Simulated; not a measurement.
## Lu2CCl2: band-structure calculation (part 2 of 2)

Continued. System: Lu2CCl2 (5 atoms in the cell). Method: DFT, PBE0, plane waves, PAW, no spin polarisation; cutoff 420 eV, 6×6×6 k-mesh, fixed occupations. The structure derives from a Materials Project entry. The geometry comes from this level: r2scan-rvv10.

Geometry of the input (Å; fractional positions):
```
1.7888  1.0328  9.0336
-1.7888  1.0328  9.0336
0.0000  -2.0655  9.0336
Lu 0.1191  0.1191  0.1191
Lu 0.8809  0.8809  0.8809
C  0.5000  0.5000  0.5000
Cl 0.7223  0.7223  0.7223
Cl 0.2777  0.2777  0.2777
```

### Output, continued
```
  k-point 2: bands = ["-48.3065", "-48.2882", "-18.0204", "-17.9602", "-17.7734", "-17.7115", "-17.6156", "-17.5872", "-7.9839", "-7.8532", "-0.1447", "3.0470", "3.1079", "3.1200", "3.1203", "3.1469", "3.1508", "3.1641", "3.1671", "3.1742", "3.1745", "3.1880", "3.1918", "3.1973", "3.2093", "3.8565", "3.9838", "4.3923", "5.0309", "5.3784", "5.5683", "7.5008", "8.2253", "8.9777", "12.0187", "15.3455", "15.7490", "16.3301", "16.6264"]
  k-point 31: bands = ["-48.3250", "-48.2932", "-18.0825", "-17.6570", "-17.6152", "-17.6152", "-17.5528", "-17.5528", "-8.3310", "-8.1723", "-0.8524", "2.9947", "3.0766", "3.0795", "3.0795", "3.1288", "3.1404", "3.1404", "3.1671", "3.1671", "3.1707", "3.2119", "3.2119", "3.2262", "3.2290", "3.3311", "5.3539", "5.6562", "5.6562", "5.9207", "5.9207", "7.6307", "9.1356", "9.1356", "14.1989", "14.1989", "14.4849", "15.1120", "16.1368"]
```

### File bands.tsv
```
# k_distance	band_0	band_1	band_2	band_3	band_4	band_5	band_6	band_7	band_8	band_9	band_10	band_11	band_12	band_13	band_14	band_15	band_16	band_17	band_18	band_19	band_20	band_21	band_22	band_23	band_24	band_25	band_26	band_27	band_28	band_29	band_30	band_31	band_32	band_33	band_34	band_35	band_36	band_37	band_38
# fermi_ev = 9.158682
# lock_threshold_ev = 1e-6
# [0, 0, 0] at k_distance = 0.000000
# [0.5, 0.5, 0.5] at k_distance = 0.347766
# [0.8246198103, 0.1753801897, 0.5] at k_distance = 1.487987
# [0.5, -0.1753801897, 0.1753801897] at k_distance = 1.725814
# [0.5, 0, 0] at k_distance = 2.341834
# [0.3376900948, -0.3376900948, 0] at k_distance = 2.946267
# [0.6623099052, 0, 0.3376900948] at k_distance = 3.179621
# [0.5, 0, 0.5] at k_distance = 3.749731
# [0, 0, 0.5] at k_distance = 4.770302
# levels_relative_to = fermi_ev
# free_energy_ev = -31879.808191
# largest_residual_norms_ev = 1.178e-4 1.902e-4 6.502e-4 7.605e-4 7.643e-4 1.602e-3 8.248e-4 8.396e-4 5.613e-4 4.299e-4 4.823e-4 2.871e-3 3.800e-3 5.962e-3 3.274e-3 4.391e-3 3.866e-3 4.190e-3 4.929e-3 5.022e-3 2.989e-3 5.568e-3 5.570e-3 5.495e-3 4.536e-3 1.961e-3 3.353e-3 2.250e-3 2.251e-3 2.590e-3 1.789e-3 3.210e-3 2.264e-3 2.875e-3 5.433e-3 4.432e-3 3.490e-3 2.746e-3 5.000e-3
0.000000	-57.483661	-57.451866	-27.241627	-26.815185	-26.773851	-26.773851	-26.711506	-26.711506	-17.542433	-17.274057	-10.050154	-6.198067	-6.078453	-6.078453	-6.065341	-6.029859	-6.019271	-6.019271	-5.991682	-5.991682	-5.989579	-5.946785	-5.946785	-5.932520	-5.929665	-5.149752	-4.794096	-3.425408	-3.425408	-3.325429	-3.325429	-0.988411	0.000000	0.000000	5.056478	5.056478	5.302487	5.921356	6.008893
0.347766	-57.483652	-57.451854	-27.241191	-26.815654	-26.773837	-26.773837	-26.711501	-26.711501	-17.489668	-17.331023	-10.011089	-6.164014	-6.082052	-6.079217	-6.079217	-6.029859	-6.018284	-6.018284	-5.991575	-5.991575	-5.987992	-5.946734	-5.946734	-5.932522	-5.929657	-5.827569	-3.804756	-3.502487	-3.502487	-3.237970	-3.237970	-1.527941	-0.023071	-0.023071	5.040263	5.040263	5.326173	5.953301	6.978118
1.487987	-57.450648	-57.449630	-27.128333	-27.121251	-27.104939	-26.917701	-26.825086	-26.815440	-16.913843	-16.906025	-8.893381	-6.051975	-6.049420	-6.047358	-6.040173	-6.000729	-5.998852	-5.991245	-5.990356	-5.963395	-5.961806	-5.961570	-5.958752	-5.958016	-5.923746	-5.185086	-5.164491	-5.044488	-4.811216	-4.232261	-4.207464	-1.698772	-1.625480	-0.532740	5.393787	5.614460	5.973850	7.457049	8.088013
1.725814	-57.450648	-57.449630	-27.128333	-27.121251	-27.104939	-26.917701	-26.825086	-26.815440	-16.913843	-16.906025	-8.893381	-6.051975	-6.049420	-6.047358	-6.040173	-6.000729	-5.998852	-5.991245	-5.990356	-5.963395	-5.961806	-5.961570	-5.958752	-5.958016	-5.923746	-5.185086	-5.164491	-5.044488	-4.811216	-4.232261	-4.207464	-1.698772	-1.625480	-0.532740	5.393787	5.614460	5.973850	7.457049	8.088013
2.341834	-57.457324	-57.446825	-27.255201	-27.173379	-26.917804	-26.898919	-26.801572	-26.760067	-17.008824	-16.929157	-9.022044	-6.106538	-6.071971	-6.036120	-6.006293	-5.999746	-5.998926	-5.997420	-5.994554	-5.970475	-5.969201	-5.965006	-5.958949	-5.949828	-5.943382	-5.931988	-5.446429	-4.453634	-4.444289	-3.859471	-3.757982	-2.023529	-0.625441	-0.152757	2.382132	6.102297	7.465903	8.202177	8.442412
2.946267	-57.450372	-57.449878	-27.123892	-27.120275	-27.110458	-26.918290	-26.822570	-26.817967	-16.911068	-16.907989	-8.892412	-6.052386	-6.048030	-6.047693	-6.040609	-6.000924	-5.999006	-5.991114	-5.990568	-5.963134	-5.961672	-5.961596	-5.958583	-5.958400	-5.923522	-5.172969	-5.134363	-5.084644	-4.818691	-4.224883	-4.213529	-1.675280	-1.652923	-0.531744	5.404613	5.704957	5.870310	7.485401	7.979711
3.179621	-57.450372	-57.449878	-27.123892	-27.120275	-27.110458	-26.918290	-26.822570	-26.817967	-16.911068	-16.907989	-8.892412	-6.052386	-6.048030	-6.047693	-6.040609	-6.000924	-5.999006	-5.991114	-5.990568	-5.963134	-5.961672	-5.961596	-5.958583	-5.958400	-5.923522	-5.172969	-5.134363	-5.084644	-4.818691	-4.224883	-4.213529	-1.675280	-1.652923	-0.531744	5.404613	5.704957	5.870310	7.485401	7.979711
3.749731	-57.457326	-57.446828	-27.255148	-27.173487	-26.917763	-26.898921	-26.801593	-26.760080	-16.997990	-16.940208	-9.016336	-6.101523	-6.079766	-6.038303	-6.005359	-5.998002	-5.997544	-5.992568	-5.984156	-5.970525	-5.968191	-5.965623	-5.956277	-5.943305	-5.943088	-5.872777	-5.697422	-4.503018	-4.079796	-3.942938	-3.666105	-2.213874	-0.639733	-0.169911	2.400833	6.385408	7.033156	8.266870	8.460739
4.770302	-57.457324	-57.446825	-27.255201	-27.173379	-26.917804	-26.898919	-26.801572	-26.760067	-17.008824	-16.929157	-9.022044	-6.106538	-6.071971	-6.036120	-6.006293	-5.999746	-5.998926	-5.997420	-5.994554	-5.970475	-5.969201	-5.965006	-5.958949	-5.949828	-5.943382	-5.931988	-5.446429	-4.453634	-4.444289	-3.859471	-3.757982	-2.023529	-0.625441	-0.152757	2.382132	6.102297	7.465903	8.202177	8.442412
```

### File rho_z.tsv
```
# z_ang	rho[e/angstrom^3]
# format = dft-planar-average/11
# lattice	1.788817060	1.032774011	9.033640017
# lattice	-1.788817060	1.032774011	9.033640017
# lattice	0.000000000	-2.065548022	9.033640017
# sites	5
# site	71	0.000000000	-0.000000000	3.227412332
# site	71	0.000000000	-0.000000000	23.873507719
# site	6	0.000000000	-0.000000000	13.550460026
# site	17	0.000000000	-0.000000000	19.574104420
# site	17	0.000000000	-0.000000000	7.526815631
0.000000	9.937185e-1
0.386116	1.030374e0
0.772231	1.096132e0
1.158347	1.100172e0
1.544463	9.919181e-1
1.930578	8.037004e-1
2.316694	6.104822e-1
2.702810	4.672385e-1
3.088925	3.856043e-1
3.475041	3.484234e-1
3.861157	3.328506e-1
4.247272	3.245966e-1
4.633388	3.213178e-1
5.019504	3.245966e-1
5.405619	3.328506e-1
5.791735	3.484234e-1
6.177851	3.856043e-1
6.563966	4.672385e-1
6.950082	6.104822e-1
7.336198	8.037004e-1
7.722313	9.919181e-1
8.108429	1.100172e0
8.494545	1.096132e0
8.880660	1.030374e0
```

### File v_z.tsv
```
# z_ang	v_es[eV]	v_tot[eV]
# format = dft-planar-average/11
# xc	pbe0
# density_cutoff_ev	1680
# datasets	Lu=:simpson_from_first_knot:soft:fock:shift=0	C=:simpson_from_first_knot:soft:fock:shift=0	Cl=:simpson_from_first_knot:soft:fock:shift=0
# lattice	1.788817060	1.032774011	9.033640017
# lattice	-1.788817060	1.032774011	9.033640017
# lattice	0.000000000	-2.065548022	9.033640017
# sites	5
# site	71	0.000000000	-0.000000000	3.227412332
# site	71	0.000000000	-0.000000000	23.873507719
# site	6	0.000000000	-0.000000000	13.550460026
# site	17	0.000000000	-0.000000000	19.574104420
# site	17	0.000000000	-0.000000000	7.526815631
0.000000	2.956735e0	-5.237091e0
0.386116	2.936112e0	-5.238185e0
0.772231	2.968477e0	-5.150515e0
1.158347	3.180134e0	-4.864274e0
1.544463	3.613858e0	-4.353327e0
1.930578	4.234804e0	-3.664267e0
2.316694	5.005029e0	-2.838985e0
2.702810	5.854542e0	-1.950389e0
3.088925	6.632748e0	-1.138385e0
3.475041	7.262045e0	-4.489721e-1
3.861157	7.730217e0	8.497569e-2
4.247272	8.005665e0	4.016237e-1
4.633388	8.085970e0	4.973971e-1
5.019504	8.005665e0	4.016237e-1
5.405619	7.730217e0	8.497569e-2
5.791735	7.262045e0	-4.489721e-1
6.177851	6.632748e0	-1.138385e0
6.563966	5.854542e0	-1.950389e0
6.950082	5.005029e0	-2.838985e0
7.336198	4.234804e0	-3.664267e0
7.722313	3.613858e0	-4.353327e0
8.108429	3.180134e0	-4.864274e0
8.494545	2.968477e0	-5.150515e0
8.880660	2.936112e0	-5.238185e0
```

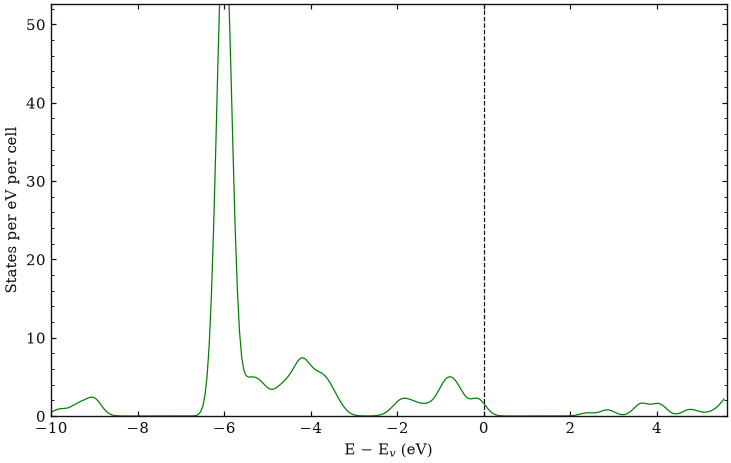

Density of states (the curve is built from the levels of the k mesh with Gaussians 0.4 eV wide, which also blur the band edges), with energies from the valence-band top. There is a gap of 2.38 eV on the k-point mesh. Small ripples come from the finite k-point mesh.

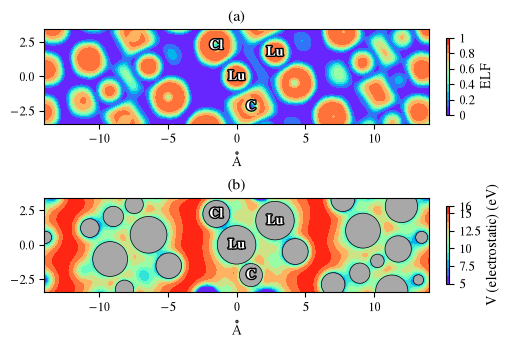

(a) electron localisation function; (b) electrostatic potential (local pseudopotential plus Hartree) felt by an electron on the (111) plane of the conventional cell. Grey discs, where drawn, cover atomic cores. Lu–C (2.43 Å): the ELF is about 0.20 at the midpoint. Lu–Cl (2.69 Å): the ELF is about 0.20 at the midpoint, which marks ionic bonding with no shared pair. The strong features right at Lu lie inside the PAW spheres (semicore, d or f shells) and say nothing about bonding. Outside the cores the potential energy rises away from the atoms and is highest about 2.1 Å from the nearest atoms; outside the discs it spans about 10 eV, and its zero is arbitrary. The fields are those of the smooth PAW valence density.

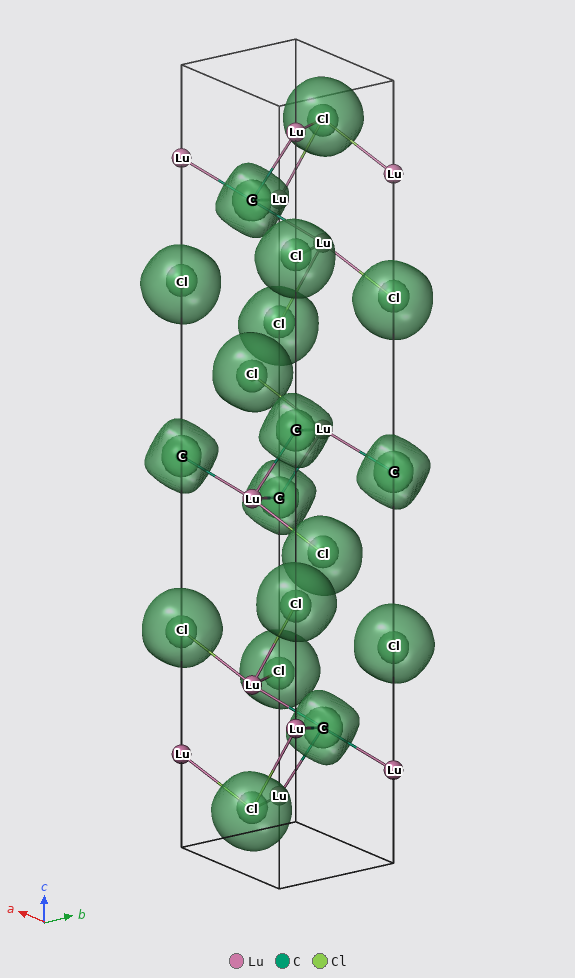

Isosurface of the ELF at 0.75 (green), seen at an oblique angle. Only the valence region is drawn (cores and ρ < 0.01 e/Å³ removed). Sticks mark near contacts. The outline is the cell set on symmetry axes. Along the contacts the grid gives the following. Lu–C (2.43 Å): the ELF is about 0.20 at the midpoint. Lu–Cl (2.69 Å): the ELF is about 0.20 at the midpoint (ionic bonding with no shared pair).

### Results in brief

- outcome: converged
- space group (tolerance 0.01 Å): R-3m (166)
- electrons treated: 68
- free energy: −31879.8082 eV
- Fermi energy: 9.159 eV
- gap on the k-point mesh: 2.38 eV
- pressure: 2.47 GPa
- largest force (length of the vector): 0.045 eV/Å
- wall time: 4.1 min (CPU time 15 min)
- peak memory: 4.5 GiB

### Notes

The program warns: the exchange loop's threshold is looser than advised for the stress; the SCF threshold is looser than advised for the printed stress.

Hardware: 4 threads of Arm Neoverse V2. The host was shared with other jobs. The program was a development build.
